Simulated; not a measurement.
**InGa₃N₄: 7 runs along one coordinate**

System: InGa₃N₄ (P1, 8 atoms in the cell).
Method: DFT PBEsol, scalar-relativistic, plane waves, PAW, no spin polarisation.

The 7 runs differ only in the geometry, by a strain of the cell at fixed fractional positions. Against run 4, the strain is εxx = −0.02 η, εxy = η and εyy = −0.02 η. The structure derives from a Materials Project entry.

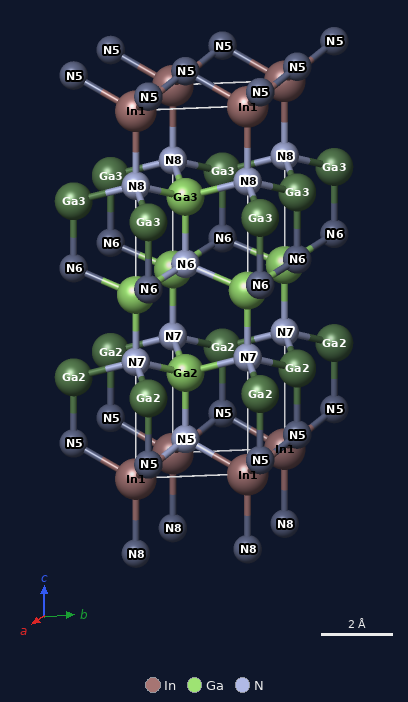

Figure 1. The structure of run 4 (ball-and-stick view of the cell of the calculation, seen slightly off an axis; neighbours outside the cell are drawn fainter; atoms are numbered from 1 in the order of the input). An atom can appear more than once, as a periodic image.

### Input of run 4
```yaml
crystal:
  lattice:
    - [3.2639862969, 0.0611997431, 0.0]
    - [-1.5789926163, 2.7960951792, 0.0]
    - [0.0, 0.0, 10.713444289]
  atoms:
    - { symbol: In, position: [0.0, 0.0, 0.9978595316] }
    - { symbol: Ga, position: [0.6666666667, 0.3333333333, 0.2593647528] }
    - { symbol: Ga, position: [0.6666666667, 0.3333333333, 0.7380161631] }
    - { symbol: Ga, position: [0.0, 0.0, 0.4985515031] }
    - { symbol: "N", position: [0.6666666667, 0.3333333333, 0.0798371278] }
    - { symbol: "N", position: [0.6666666667, 0.3333333333, 0.5561001561] }
    - { symbol: "N", position: [0.0, 0.0, 0.3167078635] }
    - { symbol: "N", position: [0.0, 0.0, 0.795363902] }
basis:
  ecutwfc: 420
kpoints:
  mp_grid: { grid: [12, 12, 4] }
hamiltonian:
  xc: pbesol
scf:
  occupations: { method: gaussian, width: 0.05 }
output:
  forces: true
  stress: true
  eigenvalues: true
```

Command:
```bash
dft run input.yaml --threads 2 --pin off --max-ram 5120MiB --backend cpu --events-out ev --progress --plain --runs-dir out
```

Run 2 differs from it as follows:
```diff
-    - [3.2639862969, 0.0611997431, 0.0]
-    - [-1.5789926163, 2.7960951792, 0.0]
+    - [3.2639862969, 0.0203999144, 0.0]
+    - [-1.6143263044, 2.8164950935, 0.0]
```

### Results, with one run withheld

```csv
run,strain parameter η (%),"free energy per atom, from the lowest run given (meV)",pressure (GPa),gap on the mesh (eV)
1,−4.3765,9.48,0.37,0.56
2,−1.2504,?,?,?
3,−0.6252,0.00,0.10,0.63
4,0.0000,3.94,0.21,0.59
5,1.2504,16.59,0.58,0.53
6,1.8757,25.31,0.84,0.49
7,2.5009,35.64,1.14,0.46
```

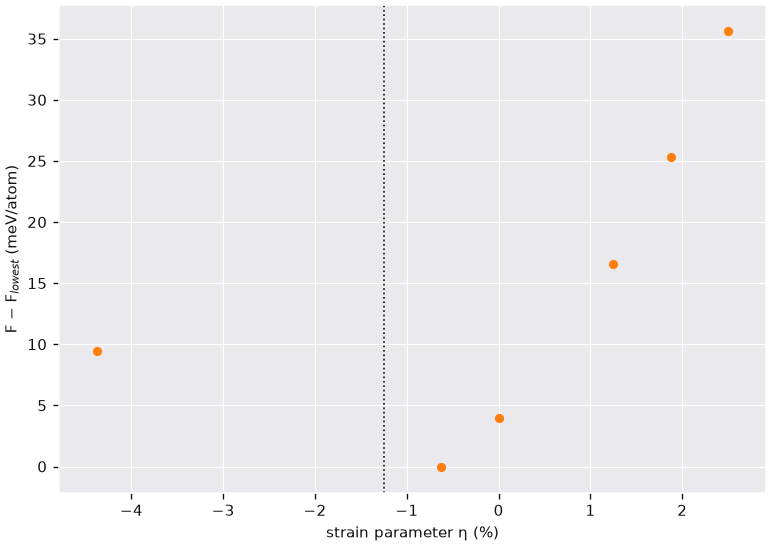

Figure 2. Free energy per atom of the runs given; the dotted line marks run 2.

Estimate the energy of run 2 from the others.

A cubic polynomial in the coordinate, fitted to the 6 runs given, misses them by under 0.01 meV per atom. With x = η − 0.1042, it reads F = 4.7497 + 7.9926 x + 2.0346 x² + 0.0033812 x³ (meV per atom). At run 2 it gives −2.35 meV per atom, and the run itself gives −2.37. The fit has its minimum at η = −1.8697 %. The gap on the mesh lies between 0.46 eV (run 7) and 0.66 eV (run 2); run 2 has 0.66 eV. These are gaps of this functional on this mesh, which can miss the band edges; they aren't the measured gap.

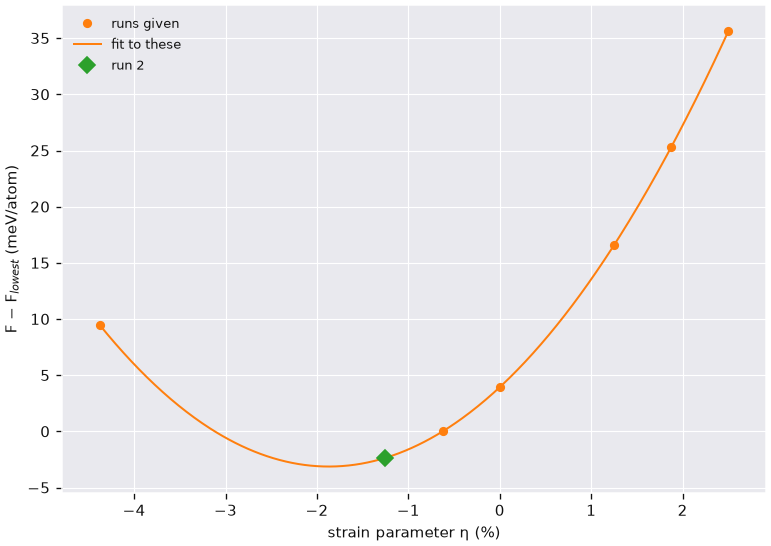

Figure 3. The fit and the withheld run.

### Output, shortened to warnings, some set-up lines, iterations and results (run 2)
```
Basis set: ecut = 420 eV, 1959 PW (Γ), exchange–correlation on 48×48×144 points (8 copies of the dense FFT grid, shifted against one another)
Symmetry: 1 space group operations
k-points: 292 of 576 (time reversal used)
Initial density: superposition of atomic densities (neutral atoms: chi_scale 0, normalization atom), corrected by the library's trained network
[...]
SCF iter   1: F=—  HF=-18271.998387 eV  |F-HF|=—  |Δ(HF+E_count)|=         —  Δρ=1.31e-2  dr2=1.74e-1  ethr=1.77e-3  ⟨swp⟩=6.4  Hψ=48858  notcnv=0  defer=17
SCF iter   2: F=—  HF=-18271.956971 eV  |F-HF|=—  |Δ(HF+E_count)|=   4.14e-2  Δρ=4.89e-3  dr2=2.87e-2  ethr=2.42e-4  ⟨swp⟩=2.1  Hψ=16988  notcnv=0  defer=1025
SCF iter   3: F=—  HF=-18271.950046 eV  |F-HF|=—  |Δ(HF+E_count)|=   6.93e-3  Δρ=1.02e-3  dr2=8.67e-4  ethr=3.98e-5  ⟨swp⟩=2.0  Hψ=16629  notcnv=0  defer=733
SCF iter   4: F=—  HF=-18271.949870 eV  |F-HF|=—  |Δ(HF+E_count)|=   1.76e-4  Δρ=4.39e-4  dr2=2.51e-4  ethr=1.20e-6  ⟨swp⟩=2.0  Hψ=18731  notcnv=0  defer=733
SCF iter   5: F=—  HF=-18271.949813 eV  |F-HF|=—  |Δ(HF+E_count)|=   5.62e-5  Δρ=1.18e-4  dr2=2.69e-5  ethr=3.48e-7  ⟨swp⟩=2.0  Hψ=20921  notcnv=0  defer=733
SCF iter   6: F=—  HF=-18271.949822 eV  |F-HF|=—  |Δ(HF+E_count)|=   8.61e-6  Δρ=3.28e-5  dr2=1.41e-6  ethr=3.73e-8  ⟨swp⟩=2.7  Hψ=20524  notcnv=0  defer=733
SCF iter   7: F=-18271.949822 eV  HF=-18271.949822 eV  |F-HF|=3.11e-8  |Δ(HF+E_count)|=   5.72e-8  Δρ=7.34e-6  dr2=6.37e-8  ethr=1.39e-10  ⟨swp⟩=8.4  Hψ=60691  notcnv=0
SCF 1 converged in 7 iterations: F = -18271.949822 eV  dr2 = 6.37e-8
SCF converged after 7 iterations
Free energy (F): -18271.949822 eV
Harris-Foulkes:  -18271.949822 eV  (|F-HF|=3.11e-8)
Internal energy: -18271.949822 eV  (E = F + TS)
E sigma→0 (E₀):  -18271.949822 eV
Fermi energy:    10.265156 eV
--- Per-component energies (eV) ---
  E_band       = -22.137748
  E_kinetic    = 1113.147677
  E_local      = -7222.842109  (includes V_loc(G=0)·N_el)
  E_nonlocal   = 1843.196202
  E_hartree    = 3229.728591
  E_xc         = -654.586251
  E_vxc        = -575.771509  (∫ρ·V_xc dr)
  E_paw        = -10438.156036  (= ΣΔE_a)
  E_vpaw       = -1639.322357  (= ΣTr[D̂ρ^β])
  E_aug_tail   = 0.000228  (compensation charges beyond the density's cutoff)
  E_ewald      = -6145.375353
  E_core_change = 2.937231  (= ΣΔE_core)
  E_smearing   = -0.000000  (= −TS)
  E_closure    = -0.000000  (closes the sum)
  Σ components = -18271.949822   (vs F -18271.949822, Δ=0.00e0)
--- Forces (eV/Å), atoms counted from 1 ---
  atom   1  In     0.16357329    -0.00201698    -0.00281015
  atom   2  Ga    -0.06963539     0.00228815    -0.00313898
  atom   3  Ga    -0.06879359     0.00232560    -0.00221861
  atom   4  Ga     0.06959253    -0.00228351    -0.00229617
  atom   5  N     -0.17542581     0.00201966     0.00428528
  atom   6  N     -0.08931861     0.00227614     0.00152587
  atom   7  N      0.08907682    -0.00226477     0.00275894
  atom   8  N      0.08093209    -0.00234469     0.00191706
  max |Σ_I F_I| component: 2.33e-5 eV/Å
--- Stress (GPa, compression-positive) ---
        0.037014      -1.635795      -0.132923
       -1.635795       0.035318       0.000747
       -0.132924       0.000747       0.005808
  P = ⅓ Tr σ = 0.0260 GPa (0.260 kbar)
```

Timing: 7 timed runs behind this (PBEsol single point; inputs of 8 atoms) took 19 to 21 s of wall time each (median 20 s), on 2 threads of AMD EPYC 9R45 (Zen 5). The hosts were shared, so the times are rough. The program was a development build.
